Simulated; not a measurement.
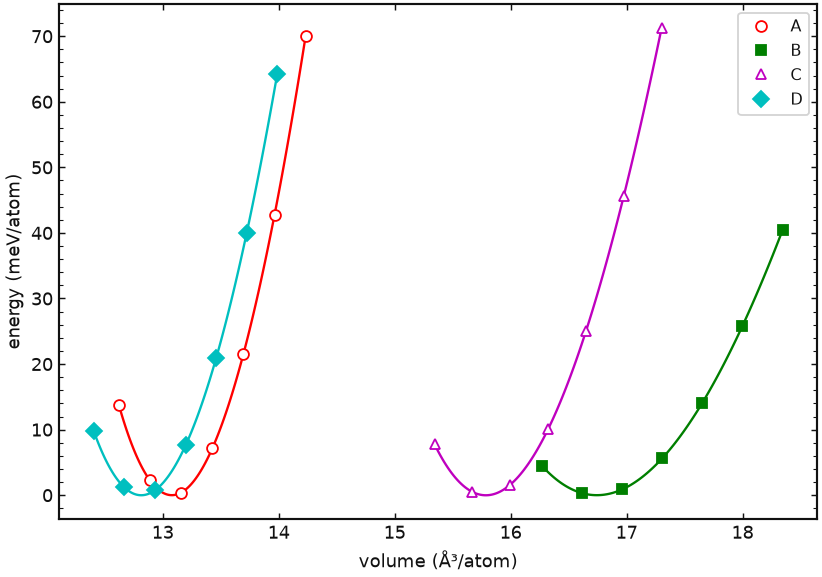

Plotted: energy against volume, with one curve for each compound, for AlIr, AlRh, InRh and MgAu (all in space group Pm-3m (No. 221)). The labels are replaced by letters.

Calculation: all-electron LAPW DFT, no spin polarisation; energies at scaled volumes of the given cell, shape and fractions fixed, counted from the fit's minimum, third-order Birch-Murnaghan fit. Level: LDA.

occupations Fermi–Dirac; smearing width 0.05 eV; potentials all electron LAPW, scalar relativistic.

**Which letter stands for which compound?**

A: AlIr; B: MgAu; C: InRh; D: AlRh.

Note: spin-orbit coupling left out, heavy elements (MgAu).

Timing: 4 timed runs behind this (LDA equation of state; inputs of 2 atoms) took 47 to 93 s of wall time each, on one thread of Arm Neoverse V2 or Intel Xeon at 2.7 GHz. The hosts were shared with other jobs. The program was a development build.
